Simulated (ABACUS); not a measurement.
# Energy of MnSe along an even scaling of the cell

System: MnSe (F-43m, 2 atoms in the cell).
Method: Kohn-Sham DFT of a periodic cell, PBEsol, PseudoDojo NC SR 0.4.1 PBEsol standard, spin-polarised (ABACUS 3.10.1).

The 7 runs differ only in the geometry, by an even scaling of the cell at fixed fractional positions. The structure derives from an entry of the Crystallography Open Database.

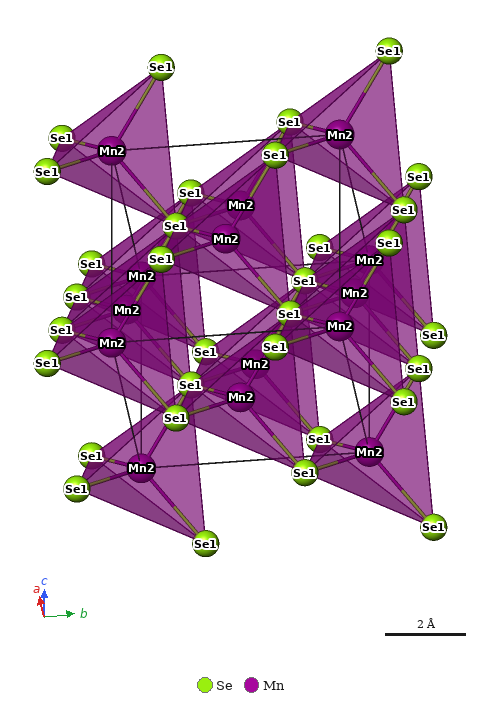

Figure 1. The structure of run 4 (polyhedral view of the cell 4 times as large as that of the calculation, set on its symmetry axes, seen at an oblique angle; polyhedra are completed across the faces of the cell; atoms are numbered from 1 in the order of the input). An atom can appear more than once, as a periodic image.

## Input of run 4
```
INPUT_PARAMETERS
suffix              MnSe
calculation         scf
basis_type          pw
pseudo_dir          ./
symmetry            1
dft_functional      pbesol
ecutwfc             97
pseudo_rcut         7
nspin               2
nbands              22
ks_solver           dav
smearing_method     fd
smearing_sigma      0.00367493
scf_thr             1e-08
scf_nmax            100
mixing_type         broyden
mixing_beta         0.4
cal_force           1
cal_stress          1
kpar                4
```

## File STRU of run 4
```
ATOMIC_SPECIES
Se 78.9710 Se.upf
Mn 54.9380 Mn.upf

LATTICE_CONSTANT
1.8897261246

LATTICE_VECTORS
0.0000000000 2.9100000000 2.9100000000
2.9100000000 0.0000000000 2.9100000000
2.9100000000 2.9100000000 0.0000000000

ATOMIC_POSITIONS
Direct

Se
0.0
1
0.7500000000 0.7500000000 0.7500000000 1 1 1 mag 0

Mn
0.0
1
0.0000000000 0.0000000000 0.0000000000 1 1 1 mag 4
```

## File KPT of run 4
```
K_POINTS
0
Gamma
8 8 8 0 0 0
```

Command:
```bash
OMP_NUM_THREADS=1 mpirun -np 4 abacus > log
```

Run 6 differs from it as follows:
```diff
-0.0000000000 2.9100000000 2.9100000000
-2.9100000000 0.0000000000 2.9100000000
-2.9100000000 2.9100000000 0.0000000000
+0.0000000000 2.9482938651 2.9482938651
+2.9482938651 0.0000000000 2.9482938651
+2.9482938651 2.9482938651 0.0000000000
```

## Results, with one run withheld

| run | volume per atom (Å³) | free energy per atom, from the lowest run given (meV) | pressure (GPa) |
| --- | --- | --- | --- |
| 1 | 23.164 | 13.75 | 2.92 |
| 2 | 23.656 | 6.10 | 2.00 |
| 3 | 24.149 | 1.45 | 0.98 |
| 4 | 24.642 | 0.00 | −0.04 |
| 5 | 25.135 | 1.39 | −0.87 |
| 6 | 25.628 | ? | ? |
| 7 | 26.121 | 11.36 | −2.43 |

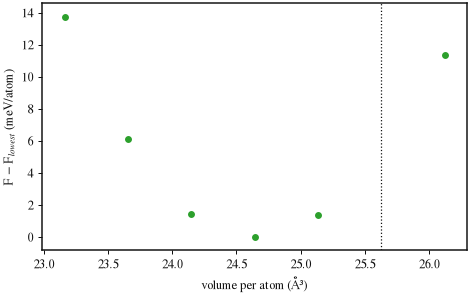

Figure 2. Free energy per atom of the runs given; the dotted line marks run 6.

What should run 6 give?

A cubic polynomial in V^(−2/3) (the Birch–Murnaghan form), fitted to the 6 runs given, misses them by at most 0.09 meV per atom. With x = V^(−2/3) − 0.11872 Å⁻², it reads F = 0.2795 + 732.92 x + 5.5501e+05 x² − 1.8071e+06 x³ (meV per atom). At run 6 it gives 5.18 meV per atom, and the run itself gives 5.18. The slope of the fit gives a pressure −dF/dV of −1.64 GPa there, and the run prints −1.64 GPa. The fit has its minimum at 24.651 Å³ per atom, where V d²F/dV² gives 45 GPa: the bulk modulus at this level, since symmetry fixes the shape and the positions.

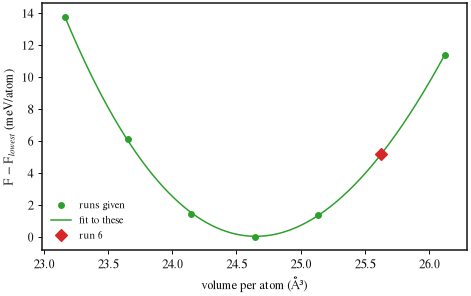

Figure 3. The fit and the withheld run.

## Some lines of the output (run 6)
```
[...]
 E_Fermi        0.5771281204         7.8522309132
 E_Fermi        0.5815740547         7.9127209532
 E_Fermi        0.5846534302         7.9546180063
 E_Fermi        0.5873539839         7.9913609246
 E_Fermi        0.5865427840         7.9803239826
 E_Fermi        0.5867606432         7.9832881100
 E_Fermi        0.5870530947         7.9872671162
 E_Fermi        0.5869713483         7.9861548998
 E_KS(sigma->0) -459.8203826856      -6256.1772610644
 E_Fermi        0.5869727808         7.9861743904
 final etot is -6256.1796296 eV
 EFERMI = 7.9861743904 eV
 TOTAL-PRESSURE: -16.369373 KBAR
 !FINAL_ETOT_IS -6256.1796296175698444 eV
```

Run times: 7 timed runs behind this (PBEsol equation of state; inputs of 2 atoms) took 94 s to 2.5 min of wall time each (median 2.3 min), on 4 MPI ranks of Intel Xeon at 2.5 GHz (Skylake/Cascade Lake). The hosts were shared with other jobs.
